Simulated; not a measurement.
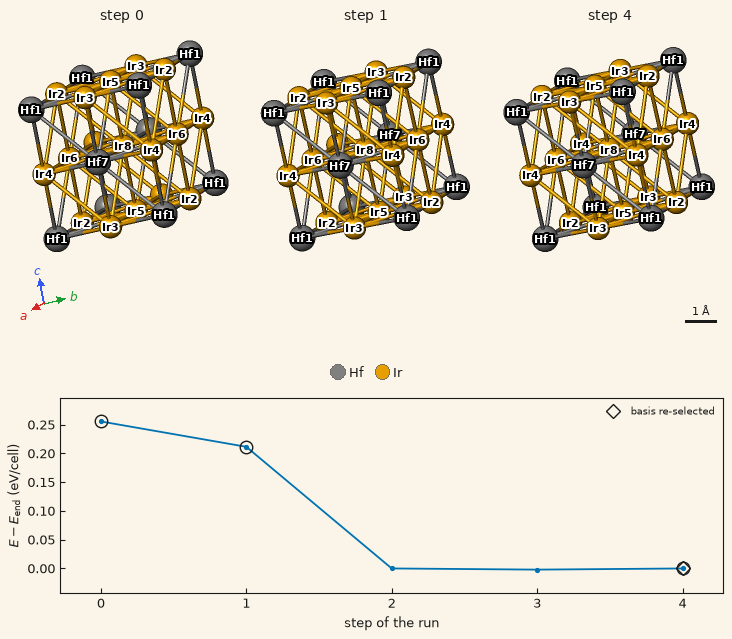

Frames of a relaxation of solid HfIr3 (set up in Cmmm), marked on the history of the run. Style: ball-and-stick. Shown: the cell of the calculation, slightly off an axis.

Case: 2 of 8 Ir sites taken by Hf, cell and atoms relaxed.

All numbers below come from DFT PBEsol, scalar-relativistic, plane waves, PAW.

Input
```yaml
crystal:
  lattice:
    - [-3.9772085551, 3.9772085551, 0.0]
    - [-3.9772085551, 0.0, 3.9772085551]
    - [0.0, 3.9772085551, 3.9772085551]
  atoms:
    - { symbol: Hf, position: [0.0, 0.0, 0.0] }
    - { symbol: Ir, position: [0.5, 0.0, 0.0] }
    - { symbol: Ir, position: [0.0, 0.5, 0.0] }
    - { symbol: Ir, position: [0.0, 0.0, 0.5] }
    - { symbol: Ir, position: [0.5, 0.5, 0.0] }
    - { symbol: Ir, position: [0.5, 0.0, 0.5] }
    - { symbol: Hf, position: [0.0, 0.5, 0.5] }
    - { symbol: Ir, position: [0.5, 0.5, 0.5] }
basis:
  ecutwfc: 420
kpoints:
  mp_grid: { grid: [8, 8, 8] }
hamiltonian:
  xc: pbesol
scf:
  occupations: { method: gaussian, width: 0.1 }
output:
  forces: true
  stress: true
  eigenvalues: true
  write_density: true
  write_potential: true
  elf: true
  volumetric_format: npy
relax:
  adjacent_minimum: "off"
  f_tol: 0.015
  max_steps: 60
  cell: { stress_tol: 0.15 }
```

Command:
```bash
dft run input.yaml --threads 1 --pin off --max-ram 2560MiB --backend cpu --events-out ev --progress --plain --runs-dir out
```

**Describe the path.**

After 3 accepted moves (4 points after the start) the energy has fallen by 0.256 eV per cell of the calculation. All forces vanish by symmetry, so only the cell relaxes. The pressure goes from −9.72 to −0.07 GPa. The SCF was repeated once at an unchanged geometry on a basis and grid sized afresh for the cell, which shifted the energy by 2.0 meV per cell of the calculation at most. The atoms keep their places relative to the cell (all moves are under 0.005 Å). The drawn cell changes as follows: a 5.625 → 5.585 Å (−0.7 %), b = c 5.625 → 5.528 Å (−1.7 %), α 60.0° → 61.9°, β 60.0° → 59.7°, γ 60.0° → 59.7°; the volume changes by −3.3 %. Some distances before and after: Ir2–Ir3 2.812 → 2.764 Å, Hf1–Ir3 2.812 → 2.764 Å, Ir2–Ir8 2.812 → 2.845 Å, Hf1–Hf7 2.812 → 2.845 Å. The space group stays Cmmm (No. 65). Cost: 4.1 min on 1 thread of Intel(R) Xeon(R) 6975P-C (Granite Rapids), with other jobs on the host, peak memory 1 GiB. Energy changes below include the shifts from bases selected anew. From step 0 to 1: volume −7.3 %, energy −44.1 meV per cell of the calculation. From step 1 to 4: volume +4.4 %, energy −0.212 eV per cell of the calculation.

| step | E − E(0), meV/atom | pressure, GPa | volume, Å³/atom | note |
| --- | --- | --- | --- | --- |
| 0 | 0.00 | -9.72 | 15.728 |  |
| 1 | -5.51 | 14.01 | 14.575 |  |
| 2 | -31.95 | -1.16 | 15.271 |  |
| 3 | -32.21 | -0.09 | 15.214 |  |
| 4 | -31.96 | -0.07 | 15.214 | same geometry, new basis |
